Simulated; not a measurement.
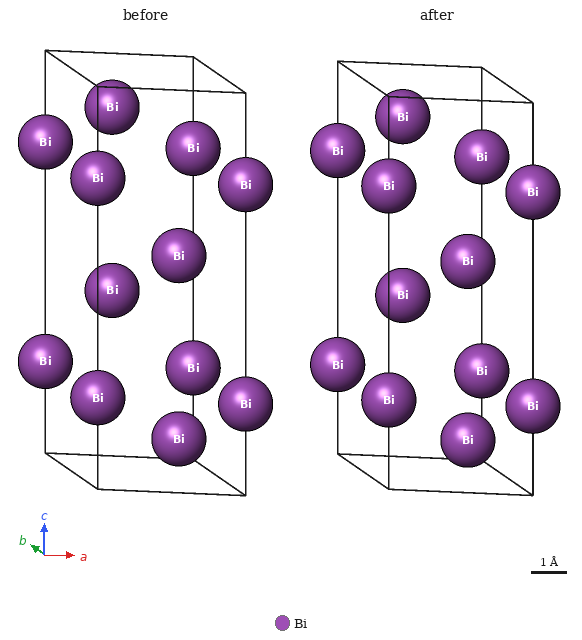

Left: a symmetric starting cell of Bi (made from another compound by putting Bi in place of As). Right: the same structure after one change, at the same scale. A spheres-only model of the conventional cell (3 times the calculation's cell), seen slightly off an axis. Lengths and directions refer to the drawn axes.

Method: DFT PBE, scalar-relativistic, plane waves, PAW. Settings: plane-wave cutoff 420 eV; k-point mesh 12 × 12 × 12; occupations gaussian; smearing width 0.1 eV; no spin polarisation.

What distinguishes the right structure from the left one?

Answer. All lengths are scaled by −2.5 % (volume −7.2 %), the atoms keeping their fractional coordinates. No relaxation follows. The starting cell wasn't computed here and needn't be at equilibrium, so the pressure needn't be due to the change alone.

How do the computed properties respond?

Answer. Some distances before and after: Bi–Bi 2.884 → 2.813 Å. The space group stays R-3m (No. 166). The pressure is 18.6 GPa (not all of it need come from the change, since the unchanged cell can be under pressure at this level too). The principal stresses (compression positive) are 15.3 GPa along c and 20.3 GPa across it. The largest forces, 2.5 eV/Å, act on 2 Bi atoms of the calculation's cell.

Cost: the PBE single point behind this (2 atoms in its input) took 20 s (wall time) on one thread (processor not recorded). Launch command: `dft run input.yaml --threads 1 --pin off --max-ram 1331MiB --backend cpu --events-out ev --progress --plain --runs-dir out`. The program was a development build.
